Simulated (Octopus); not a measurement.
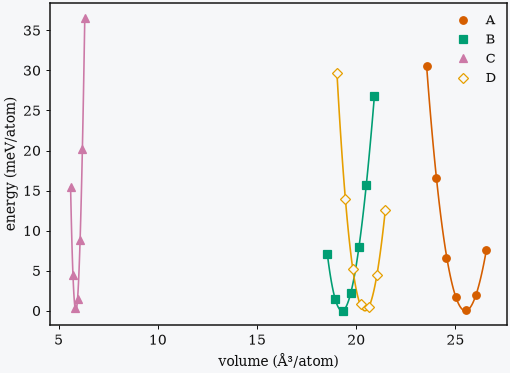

Plotted: energy against volume, with one curve for each compound, for AlP, BN, HgS and ZnS (all in space group F-43m (No. 216)). The labels are replaced by letters.

Method: DFT on a real-space grid with pseudopotentials, no spin polarisation; energies at scaled volumes of the given cell, shape and fractions fixed, counted from the fit's minimum, third-order Birch-Murnaghan fit (Octopus 16.4). Level: PBEsol.

occupations Fermi–Dirac; smearing width 0.05 eV; potentials pseudodojo_pbesol.

Question: Which letter stands for which compound?

Answer: A: HgS; B: ZnS; C: BN; D: AlP.

Note: spin-orbit coupling left out, heavy elements (HgS).

Run times: 32 timed runs behind this (PBEsol equation of state) took 68 s to 46 min of wall time each (median 4.3 min), on one thread of various AMD EPYC, Arm Neoverse and Intel Xeon processors. Shared hosts.
